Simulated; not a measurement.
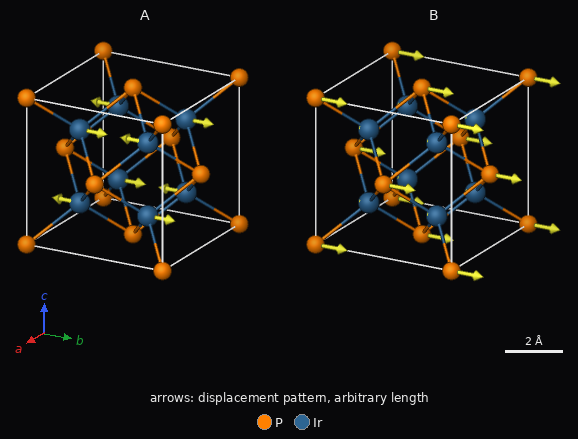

Modes of crystalline PIr$_{2}$ at 0.98 times its rest volume, space group Fm-3m (No. 225), at the zone centre (one member of each degenerate set). Displacements are drawn as yellow arrows; their common scale and sign are arbitrary. Style: ball-and-stick. Shown: the conventional cell (4 times the calculation's cell), from a free direction. Lengths and directions refer to the drawn axes.

Level of theory: DFT PBEsol, scalar-relativistic, plane waves, PAW.

The frequencies depend somewhat on the k-mesh and the smearing.

Give the symmetry species and the selection rules of each.

A is T₂g, Raman-active by symmetry (193 cm⁻¹). B is T₁u, infrared-active by symmetry (347 cm⁻¹). The crystal has a centre of inversion, so no mode is both. In a metal the free carriers screen the infrared response.

Cost: the PBEsol phonon run behind this took 73 s (wall time) on one thread of Arm Neoverse V1, with a peak memory of 0.94 GiB. The host was shared, and the program was a development build.
